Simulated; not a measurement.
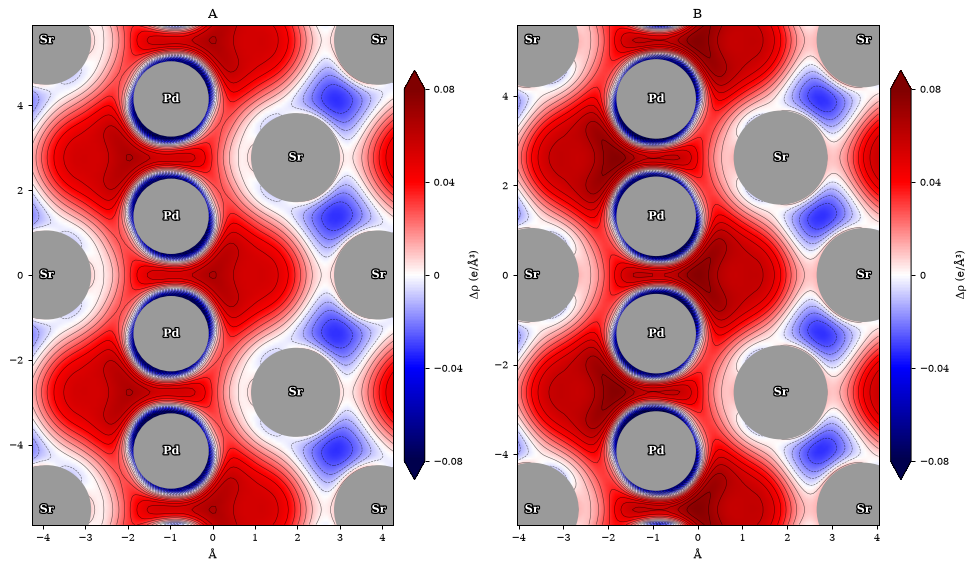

SrPd$_{2}$: deformation density on the (101) plane of the conventional cell at two volumes, with the same fractional coordinates and one colour scale. Grey discs cover the cores.

Space group Fd-3m.

Method: DFT PBE, scalar-relativistic, plane waves, PAW.

Question: Which panel is the larger cell, by how much, and what changes?

Answer: A is the larger cell: B has 85 % of the volume of A. From A to B, Pd–Pd goes from 2.77 to 2.62 Å, and Δρ at its midpoint from +0.05 to +0.06 e/Å³. From A to B, Pd–Sr goes from 3.24 to 3.07 Å, and Δρ at its midpoint from +0.017 to +0.02 e/Å³. The pressure is 4 GPa in A and 27 GPa in B. The rearranged charge is 0.31 e an atom in A and 0.31 e in B.

Run times: 27 s (base cell) and 26 s (scaled cell), on 2 threads of Arm Neoverse N1 (shared host).
